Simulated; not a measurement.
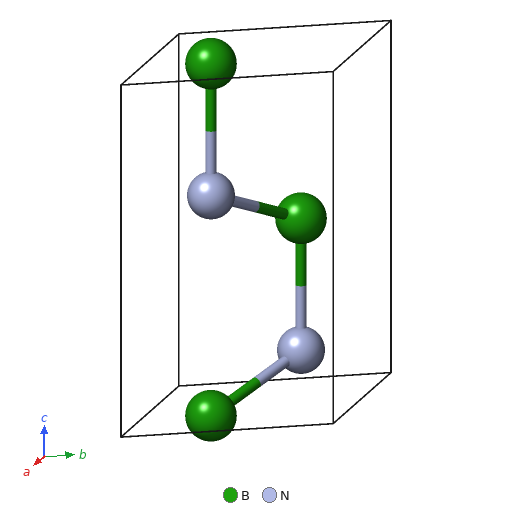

System: BN, space group P6_3mc (No. 186). The picture shows the cell.

Input file:
```
crystal:
  lattice:
    - [2.5044166007, 0.0, 0.0]
    - [-1.2522083004, 2.1688883979, 0.0]
    - [0.0, 0.0, 4.1442624951]
  atoms:
    - { symbol: B, position: [0.6666666667, 0.3333333333, 0.9995684048] }
    - { symbol: B, position: [0.3333333333, 0.6666666667, 0.4995684048] }
    - { symbol: "N", position: [0.6666666667, 0.3333333333, 0.6254315952] }
    - { symbol: "N", position: [0.3333333333, 0.6666666667, 0.1254315952] }
basis:
  ecutwfc: 420
kpoints:
  mp_grid: { grid: [12, 12, 6] }
hamiltonian:
  xc: pbesol
scf:
  occupations: { method: fixed }
output:
  forces: true
  stress: true
  eigenvalues: true
  polarization: {}
elastic:
  mode: relaxed_ion
  stencil: two_point
```

Run as:
```bash
dft run input.yaml --threads 1 --pin off --max-ram 3072MiB --backend cpu --events-out ev --progress --plain --runs-dir out
```

Calculation: proper piezoelectric stress tensor of an insulator from Berry phases at small strains, Voigt columns xx yy zz yz xz xy, Cartesian axes of the cell vectors; plane waves with PAW datasets, Γ-centred k mesh. Level: PBEsol, no spin polarisation.

| setting | value |
| --- | --- |
| wave cutoff | 420 eV |
| k mesh | 12×12×6 |
| occupations | fixed |
| pressure | 18 GPa |
| ions | relaxed |
| strain amplitude | 0.002 |

What does the calculation give for the piezoelectric tensor e in Voigt notation?

The largest component is e33 = 0.680 C/m². Five components exceed 1 % of the largest: e15 = −0.223, e24 = −0.223, e31 = −0.202, e32 = −0.202, e33 = 0.680 C/m².

```json
{"": "x", "xx": "0.000", "yy": "0.000", "zz": "0.000", "yz": "0.000", "xz": "-0.223", "xy": "0.000"}
{"": "y", "xx": "0.000", "yy": "0.000", "zz": "0.000", "yz": "-0.223", "xz": "0.000", "xy": "0.000"}
{"": "z", "xx": "-0.202", "yy": "-0.202", "zz": "0.680", "yz": "0.000", "xz": "0.000", "xy": "0.000"}
```

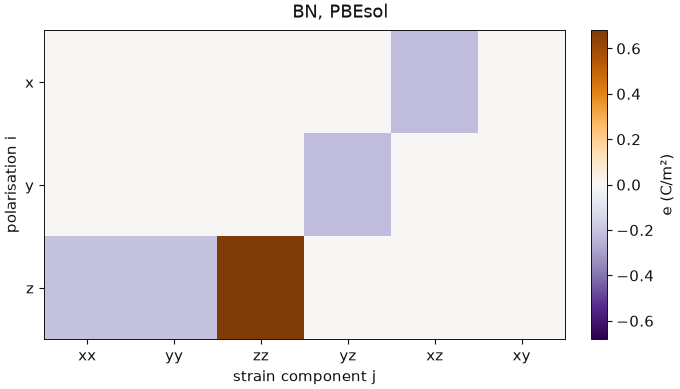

Cost: a run of the PBEsol elastic-constant calculation behind this (4 atoms in its input) took 2.2 min (wall time) on one thread of Arm Neoverse V2, with a peak memory of 0.38 GiB. The host was shared, so the time is rough. The program was a development build.
